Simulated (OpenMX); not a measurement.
## A series of single points on MoSe₂

System: MoSe₂ (P6₃/mmc, 6 atoms in the cell).
Method: Kohn-Sham DFT of a periodic cell, LDA, OpenMX 2013 LDA set, no spin polarisation (OpenMX 3.8.5).

The 7 runs differ only in the geometry, by an even scaling of the cell at fixed fractional positions. The structure derives from an entry of the Crystallography Open Database.

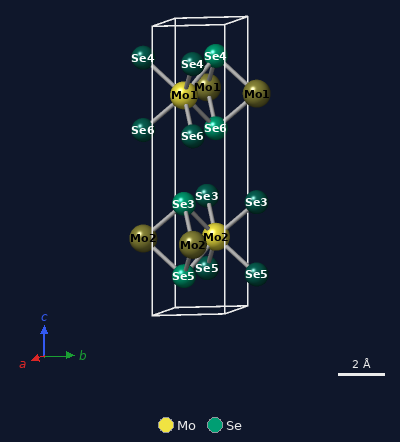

Figure 1. The structure of run 4 (ball-and-stick view of the cell of the calculation, seen slightly off an axis; neighbours outside the cell are drawn fainter; atoms are numbered from 1 in the order of the input). An atom can appear more than once, as a periodic image.

**Input of run 4**
```
System.CurrrentDirectory             ./
System.Name                          MoSe2
DATA.PATH                            ./DFT_DATA13
level.of.stdout                      1
level.of.fileout                     1
Species.Number                       2
<Definition.of.Atomic.Species
  Mo  Mo7.0-s3p2d2           Mo_CA13
  Se  Se7.0-s3p2d2           Se_CA13
Definition.of.Atomic.Species>

Atoms.Number                         6
Atoms.SpeciesAndCoordinates.Unit     FRAC
<Atoms.SpeciesAndCoordinates
    1  Mo    0.6666666667    0.3333333333    0.7500000000   7.000  7.000
    2  Mo    0.3333333333    0.6666666667    0.2500000000   7.000  7.000
    3  Se    0.6666666667    0.3333333333    0.3750000000   3.000  3.000
    4  Se    0.3333333333    0.6666666667    0.8750000000   3.000  3.000
    5  Se    0.6666666667    0.3333333333    0.1250000000   3.000  3.000
    6  Se    0.3333333333    0.6666666667    0.6250000000   3.000  3.000
Atoms.SpeciesAndCoordinates>

Atoms.UnitVectors.Unit               Ang
<Atoms.UnitVectors
     3.2880000000    0.0000000000    0.0000000000
    -1.6440000000    2.8474915276    0.0000000000
     0.0000000000    0.0000000000   12.9000000000
Atoms.UnitVectors>

scf.XcType                           LDA
scf.SpinPolarization                 off
scf.ElectronicTemperature            580.226
scf.energycutoff                     400.0
scf.maxIter                          100
scf.EigenvalueSolver                 band
scf.Kgrid                            9 9 3
scf.Mixing.Type                      rmm-diisk
scf.Init.Mixing.Weight               0.05
scf.Min.Mixing.Weight                0.001
scf.Max.Mixing.Weight                0.3
scf.Mixing.History                   25
scf.Mixing.StartPulay                8
scf.criterion                        1.0e-8
scf.stress.tensor                    on
MD.Type                              nomd
Band.dispersion                      on
Band.Nkpath                          9
<Band.kpath
   10   0.000000  0.000000  0.000000    0.500000  0.000000  0.000000  G M
    6   0.500000  0.000000  0.000000    0.333333  0.333333  0.000000  M K
   11   0.333333  0.333333  0.000000    0.000000  0.000000  0.000000  K G
    4   0.000000  0.000000  0.000000    0.000000  0.000000  0.500000  G A
   10   0.000000  0.000000  0.500000    0.500000  0.000000  0.500000  A L
    6   0.500000  0.000000  0.500000    0.333333  0.333333  0.500000  L H
   11   0.333333  0.333333  0.500000    0.000000  0.000000  0.500000  H A
    4   0.500000  0.000000  0.500000    0.500000  0.000000  0.000000  L M
    4   0.333333  0.333333  0.000000    0.333333  0.333333  0.500000  K H
Band.kpath>
```

Command:
```bash
openmx MoSe2.dat -nt 1 > MoSe2.std
```

Run 3 has the same physical settings and fractional positions; its lattice vectors (Å) are:
```
   3.265932    0.000000    0.000000
  -1.632966    2.828380    0.000000
   0.000000    0.000000   12.813420
```

**Results, with one run withheld**

| run | volume per atom (Å³) | free energy per atom, from the lowest run given (meV) | gap on the mesh (eV) |
| --- | --- | --- | --- |
| 1 | 18.922 | 56.07 | 0.90 |
| 2 | 19.324 | 29.56 | 0.90 |
| 3 | 19.727 | ? | ? |
| 4 | 20.129 | 2.42 | 0.90 |
| 5 | 20.532 | 0.00 | 0.89 |
| 6 | 20.935 | 4.08 | 0.89 |
| 7 | 21.337 | 13.99 | 0.88 |

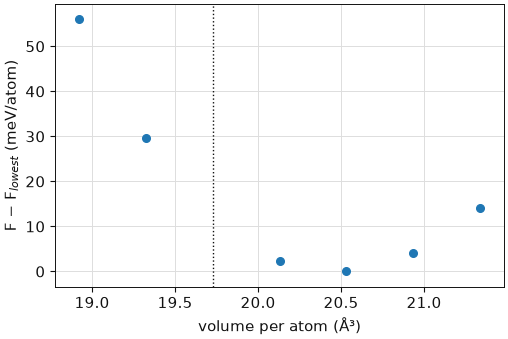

Figure 2. Free energy per atom of the runs given; the dotted line marks run 3.

What should run 3 give?

A cubic polynomial in V^(−2/3) (the Birch–Murnaghan form), fitted to the 6 runs given, misses them by at most 0.02 meV per atom. With x = V^(−2/3) − 0.13497 Å⁻², it reads F = 1.8722 + 2885.6 x + 1.0764e+06 x² + 1.7367e+06 x³ (meV per atom). At run 3 it gives 11.96 meV per atom, and the run itself gives 11.99. The fit has its minimum at 20.472 Å³ per atom, where V d²F/dV² gives 133 GPa. Cell shape and fractional positions are held, so this is the stiffness under even scaling; the relaxed bulk modulus wasn't computed and can be far lower in a crystal of layers, chains or molecules like this one.

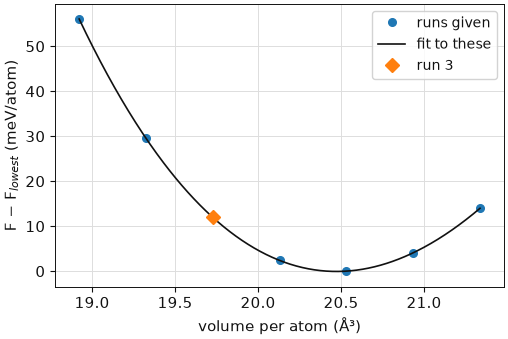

Figure 3. The fit and the withheld run.

**Some lines of the output (run 3)**
```
[...]
  Cell_Volume =    798.742039247671 (Bohr^3)
        Total energy (Hartree) at MD = 1
   kloop=0
   kloop=1
   kloop=121
```

Notes: With a small basis of atomic orbitals these values can differ much from converged plane-wave results.

Wall-clock times with 6 atoms in the input: LDA single point (6 runs), 5.2 to 8.7 min each; LDA band structure, 6.7 min. They ran on one thread of Intel Xeon Platinum 8488C (Sapphire Rapids). The times give a sense of scale, and aren't a controlled comparison. The hosts were shared, so the times are rough.
